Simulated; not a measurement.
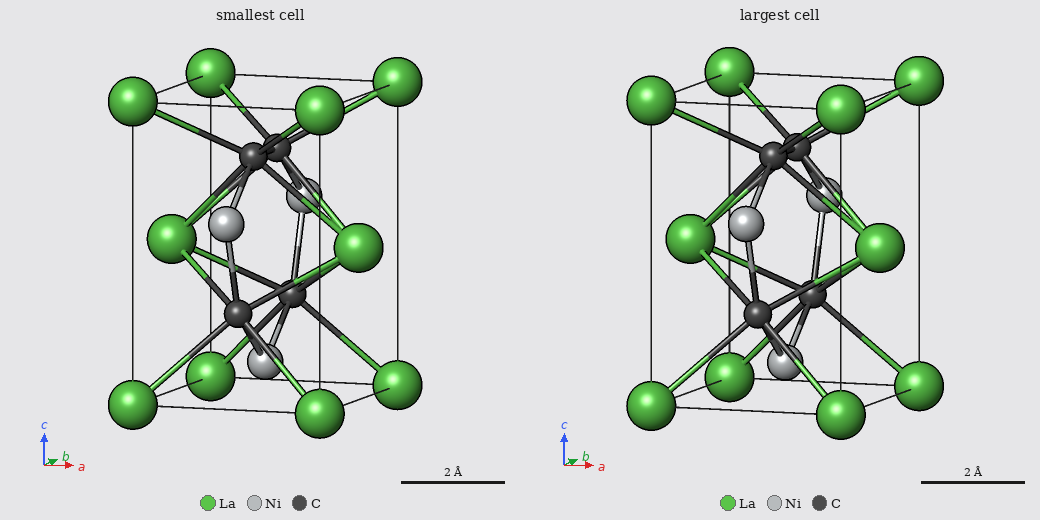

LaNiC₂, space group Amm2 (No. 38), relaxed (cell and atoms, zero pressure) with four choices of dispersion term on top of PBEsol; the smallest and the largest of the relaxed conventional cells are drawn to one scale (sticks follow a distance rule). The start was a structure listed in the Materials Project.

Alike in all runs: unnamed code; functional PBEsol; potentials built-in PAW; cutoff 420 eV; k mesh 7 × 7 × 7 on the run's cell of 4 atoms; occupations fermi-dirac, width 0.05 eV; collinear spin, ferromagnetic start; no spin-orbit coupling. All runs are metallic.

```tsv
level	volume (Å³/atom)	a (Å)	b (Å)	c (Å)
D4	?	?	?	?
D3(BJ)	13.12	3.891	4.502	5.993
D3(BJ)-ATM	13.18	3.899	4.506	5.999
none	13.48	3.946	4.528	6.035
```

### What does D4 give?

Volume 13.28 Å³/atom; a 3.912 Å; b 4.515 Å; c 6.013 Å. That is between D3(BJ)-ATM and none in volume.

### Order the levels by the relaxed volume, smallest first.

D3(BJ) (13.12 Å³/atom), D3(BJ)-ATM (13.18 Å³/atom), D4 (13.28 Å³/atom), none (13.48 Å³/atom). Rows within a few tenths of a per cent can't be told apart.

Caveat: the plane-wave basis is chosen anew once the cell has moved, so the energies of steps on either side of that aren't comparable; pairwise dispersion terms can overbind metals strongly.

Cost: 4 timed runs behind this (inputs of 4 atoms) took 2.6 to 2.7 min of wall time each, on 2 threads of Arm Neoverse V1. For example: PBEsol cell relaxation, 2.6 min; PBEsol+D3(BJ) cell relaxation, 2.7 min; PBEsol+D4 cell relaxation, 2.7 min. The times give a sense of scale, and aren't a controlled comparison. The hosts were shared with other jobs. The program was a development build.
